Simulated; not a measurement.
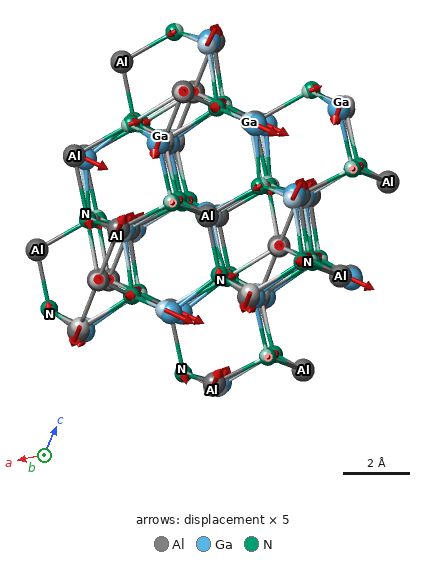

This is a relaxation of a defect cell of composition Al5Ga4N8. The starting structure is drawn faded, the final one solid; red arrows show the displacements, magnified 5 times.

Style: ball-and-stick. Shown: the atoms within 5.8 Å of the atom that moves most (axes of the cell of the calculation), from a free direction.

Case: Al interstitial, charge +0, atoms relaxed.

Theory: DFT PBE, scalar-relativistic, plane waves, PAW.

Input file:
```yaml
crystal:
  lattice:
    - [3.1682734759, 3.1682734759, -4.4631407588]
    - [-3.1682734759, 3.1682734759, 4.4631407588]
    - [3.1682734759, -3.1682734759, 4.4631407588]
  atoms:
    - { symbol: Al, position: [0.5, 0.5, 0.5] }
    - { symbol: Al, position: [0.5, 0.0, 0.0] }
    - { symbol: Al, position: [0.0, 0.0, 0.5] }
    - { symbol: Al, position: [0.0, 0.5, 0.0] }
    - { symbol: Ga, position: [0.5, 0.5, 0.0] }
    - { symbol: Ga, position: [0.5, 0.0, 0.5] }
    - { symbol: Ga, position: [0.0, 0.0, 0.0] }
    - { symbol: Ga, position: [0.0, 0.5, 0.5] }
    - { symbol: "N", position: [0.25, 0.3691374581, 0.6191374581] }
    - { symbol: "N", position: [0.25, 0.8691374581, 0.1191374581] }
    - { symbol: "N", position: [0.75, 0.8691374581, 0.6191374581] }
    - { symbol: "N", position: [0.75, 0.3691374581, 0.1191374581] }
    - { symbol: "N", position: [0.25, 0.3808625419, 0.1308625419] }
    - { symbol: "N", position: [0.25, 0.8808625419, 0.6308625419] }
    - { symbol: "N", position: [0.75, 0.8808625419, 0.1308625419] }
    - { symbol: "N", position: [0.75, 0.3808625419, 0.6308625419] }
    - { symbol: Al, position: [0.5008784451, 0.2634707136, 0.2481897953], spin: 1.0 }
basis:
  ecutwfc: 420
  xc_grid: 2
kpoints:
  mp_grid: { grid: [3, 3, 3], shift: [0.0, 0.0, 0.0] }
hamiltonian:
  xc: pbe
scf:
  occupations: { method: gaussian, width: 0.02 }
output:
  forces: true
  stress: false
  eigenvalues: true
  populations: true
  write_density: true
  write_potential: true
  elf: true
  volumetric_format: npy
magnetization:
  spin_polarized: true
relax:
  adjacent_minimum: "off"
  f_tol: 0.02
  max_steps: 60
```

Run as
```bash
dft run input.yaml --threads 4 --pin off --max-ram 10240MiB --backend cpu --events-out ev --progress --plain --runs-dir out
```

Question: Describe the change and its energy.

Answer: After 11 accepted moves (12 points after the start) the energy has fallen by 2.749 eV per cell of the calculation. The largest force component goes from 5.5 to 0.0021 eV/Å. 1 step only repeated the SCF at the same geometry. The largest moves, 0.21 Å, are those of Ga5 and Ga8. Ga8 goes along [2 1 1]. Largest moves by element: Ga 0.21 Å, Al 0.19 Å, N 0.09 Å. The lattice vectors keep their values. Among the contacts that change: Ga5–Al17 2.172 → 2.444 Å, Al1–Al17 2.185 → 2.416 Å, Ga8–Al17 2.238 → 2.444 Å, Ga7–Al17 2.246 → 2.444 Å. Bond angles that change, for instance: N12–Ga8–N16 110.6° → 96.4°, N12–Ga5–N13 110.6° → 96.7°, N9–Ga8–N14 110.6° → 124.5°.

Limits of the set-up: the periodic images lie only 6.3 Å apart, so the values are limited by the cell's size.

Time and hardware: the PBE relaxation behind this (17 atoms in its input) took 44 s of wall time on 4 threads of AMD EPYC 9R45 (Zen 5), with a peak memory of 0.81 GiB. The host was shared, so the time is rough. The program was a development build.
